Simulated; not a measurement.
## A series of single points on CaO

System: CaO (I4/mmm, 2 atoms in the cell).
Method: DFT LDA, scalar-relativistic, plane waves, PAW, no spin polarisation.

The 5 runs differ only in the geometry, by a strain of the cell at fixed fractional positions. Against run 3, the strain is εxx = η and εyy = η. The structure derives from an entry of the Crystallography Open Database.

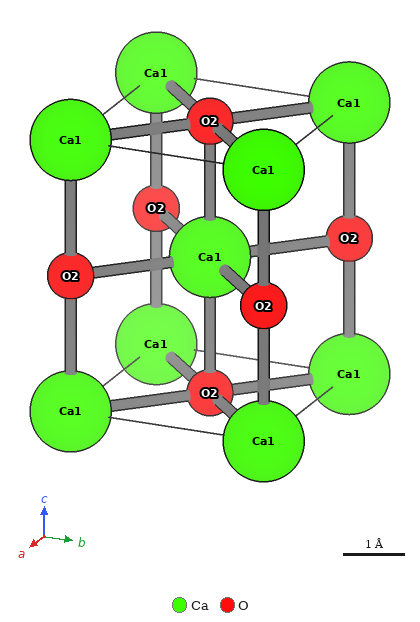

Figure 1. The structure of run 3 (ball-and-stick view of the cell 2 times as large as that of the calculation, set on its symmetry axes, seen at an oblique angle; atoms are numbered from 1 in the order of the input).

**Input of run 3**
```yaml
crystal:
  lattice:
    - [0.0, 2.449, 2.37553]
    - [2.449, 0.0, 2.37553]
    - [2.449, 2.449, 0.0]
  atoms:
    - { symbol: Ca, position: [0.0, 0.0, 0.0] }
    - { symbol: O, position: [0.5, 0.5, 0.5] }
basis:
  ecutwfc: 420
kpoints:
  mp_grid: { grid: [8, 8, 8] }
hamiltonian:
  xc: lda
scf:
  occupations: { method: gaussian, width: 0.05 }
output:
  forces: true
  stress: true
  eigenvalues: true
```

Command:
```bash
dft run input.yaml --threads 1 --pin off --max-ram 1228MiB --backend cpu --events-out ev --progress --plain --runs-dir out
```

Run 4 differs from it as follows:
```diff
-    - [0.0, 2.449, 2.37553]
-    - [2.449, 0.0, 2.37553]
-    - [2.449, 2.449, 0.0]
+    - [0.0, 2.485735, 2.37553]
+    - [2.485735, 0.0, 2.37553]
+    - [2.485735, 2.485735, 0.0]
```

**Results, with one run withheld**

```csv
run,strain parameter η (%),"free energy per atom, from the lowest run given (meV)",pressure (GPa),gap on the mesh (eV)
1,−3.0000,0.00,−3.33,3.47
2,−1.5000,13.95,−6.53,3.43
3,0.0000,37.51,−9.16,3.39
4,1.5000,?,?,?
5,3.0000,106.82,−13.04,3.31
```

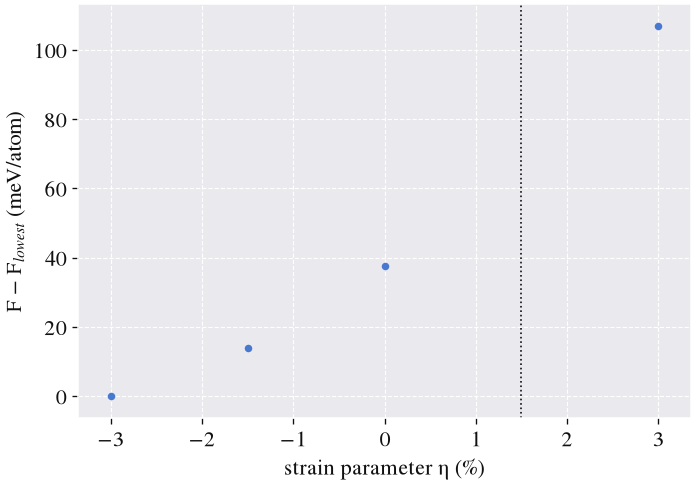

Figure 2. Free energy per atom of the runs given; the dotted line marks run 4.

What should run 4 give?

A quadratic polynomial in the coordinate, fitted to the 4 runs given, misses them by at most 0.48 meV per atom. With x = η + 0.3750, it reads F = 30.71 + 16.493 x + 1.8002 x² (meV per atom). At run 4 it gives 67.96 meV per atom, and the run itself gives 69.02. The fit has no minimum inside this range. The gap on the mesh goes, without turning, from 3.47 eV in run 1 to 3.31 eV in run 5; run 4 has 3.35 eV. These are gaps of this functional on this mesh, which can miss the band edges; they aren't the measured gap.

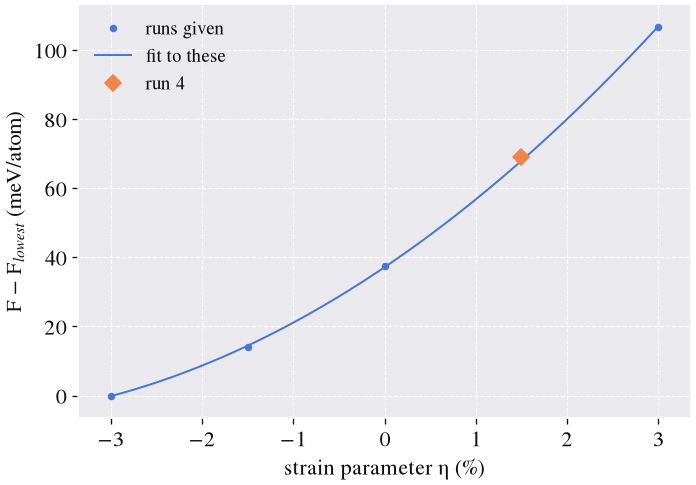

Figure 3. The fit and the withheld run.

**Output, shortened to warnings, some set-up lines, iterations and results (run 4)**
```
Basis set: ecut = 420 eV, 567 PW (Γ)
Symmetry: 16 space group operations
k-points: 59 of 512
Initial density: superposition of atomic densities (neutral atoms: chi_scale 0, normalization atom), corrected by the library's trained network
[...]
SCF iter   1: F=—  HF=-2331.513255 eV  |F-HF|=—  |Δ(HF+E_count)|=         —  Δρ=1.56e-2  dr2=7.06e-2  ethr=1.77e-3  ⟨swp⟩=6.6  Hψ=4865  notcnv=0
SCF iter   2: F=—  HF=-2331.494625 eV  |F-HF|=—  |Δ(HF+E_count)|=   1.86e-2  Δρ=3.62e-3  dr2=3.46e-3  ethr=4.41e-4  ⟨swp⟩=2.1  Hψ=1416  notcnv=0
SCF iter   3: F=—  HF=-2331.493759 eV  |F-HF|=—  |Δ(HF+E_count)|=   8.66e-4  Δρ=1.04e-3  dr2=1.06e-4  ethr=2.17e-5  ⟨swp⟩=2.1  Hψ=1127  notcnv=0
SCF iter   4: F=—  HF=-2331.493721 eV  |F-HF|=—  |Δ(HF+E_count)|=   3.77e-5  Δρ=1.60e-4  dr2=6.75e-6  ethr=6.61e-7  ⟨swp⟩=2.3  Hψ=882  notcnv=0
SCF iter   5: F=—  HF=-2331.493719 eV  |F-HF|=—  |Δ(HF+E_count)|=   2.17e-6  Δρ=1.44e-5  dr2=1.59e-8  ethr=4.22e-8  ⟨swp⟩=2.0  Hψ=894  notcnv=0
SCF iter   6: F=-2331.493719 eV  HF=-2331.493719 eV  |F-HF|=2.21e-9  |Δ(HF+E_count)|=   7.78e-9  Δρ=3.50e-6  dr2=2.54e-9  ethr=9.94e-11  ⟨swp⟩=2.0  Hψ=2316  notcnv=0
SCF 1 converged in 6 iterations: F = -2331.493719 eV  dr2 = 2.54e-9
SCF converged after 6 iterations
Free energy (F): -2331.493719 eV
Harris-Foulkes:  -2331.493719 eV  (|F-HF|=2.21e-9)
Internal energy: -2331.493719 eV  (E = F + TS)
E sigma→0 (E₀):  -2331.493719 eV
Fermi energy:    8.424148 eV
--- Per-component energies (eV) ---
  E_band       = -115.377723
  E_kinetic    = 451.817047
  E_local      = -923.290604  (includes V_loc(G=0)·N_el)
  E_nonlocal   = 116.552466
  E_hartree    = 303.322659
  E_xc         = -208.973563
  E_vxc        = -264.888857  (∫ρ·V_xc dr)
  E_paw        = -962.951910  (= ΣΔE_a)
  E_vpaw       = -102.214859  (= ΣTr[D̂ρ^β])
  E_aug_tail   = 0.002456  (compensation charges beyond the density's cutoff)
  E_ewald      = -1108.352357
  E_core_change = 0.380087  (= ΣΔE_core)
  E_smearing   = -0.000000  (= −TS)
  E_closure    = 0.000000  (closes the sum)
  Σ components = -2331.493719   (vs F -2331.493719, Δ=0.00e0)
--- Forces (eV/Å), atoms counted from 1 ---
  atom   1  Ca    -0.00000000     0.00000000    -0.00000000
  atom   2  O      0.00000000    -0.00000000     0.00000000
  max |Σ_I F_I| component: 1.18e-29 eV/Å
--- Stress (GPa, compression-positive) ---
      -12.880714       0.000000       0.000000
        0.000000     -12.880714       0.000000
        0.000000       0.000000      -8.158723
  P = ⅓ Tr σ = -11.3067 GPa (-113.067 kbar)
```

Run times: 5 timed runs behind this (LDA single point; inputs of 2 atoms) took 0.8 to 1.3 s of wall time each (median 1.3 s), on one thread (processor not recorded). The program was a development build.
